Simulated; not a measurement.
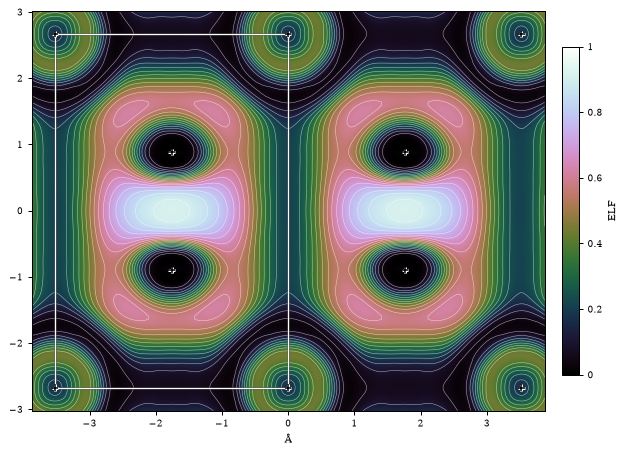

The ELF on a plane through atoms (crosses mark nuclei in the plane).

Theory: Kohn-Sham DFT of a periodic cell, PBEsol, built-in PAW.

Candidates:
A. MgB2, a = 3.09 Å, b = 3.09 Å, c = 3.52 Å, α = 90.00°, β = 90.00°, γ = 120.00°. Space group P6/mmm; computed pressure about −3 GPa in this cell.
B. Fe, a = 2.43 Å, b = 2.43 Å, c = 3.85 Å, α = 90.00°, β = 90.00°, γ = 120.00°. Space group P6₃/mmc; a structure from a database of computed crystals, not necessarily the ambient phase; the program warned that a starting moment wasn't kept; spin-polarised, but the moments vanished.
C. TiSb2, a = 6.66 Å, b = 6.66 Å, c = 5.82 Å, α = 90.00°, β = 90.00°, γ = 90.00°. Space group I4/mcm; computed pressure about −2 GPa in this cell.

Q: Which system is this?

A: Candidate A: MgB2 on the (110) plane of the conventional cell, which holds Mg and B. B–B (1.78 Å): the ELF peaks at about 0.90 between the atoms. Mg–B (2.51 Å): the ELF peaks at about 0.60 in the valence shell of B, 0.9 Å from its nucleus, and is about 0.40 at the midpoint.

Wall times: PBEsol cell relaxation (2 atoms), 15 s on 2 threads; PBEsol band structure (2 runs, 3 to 6 atoms), 2 to 40 s each on 1 to 2 threads. They ran on Arm Neoverse V1 or Intel Xeon at 2.3 GHz. This isn't a like-for-like benchmark. The hosts were shared, so the times are rough. The program was a development build.
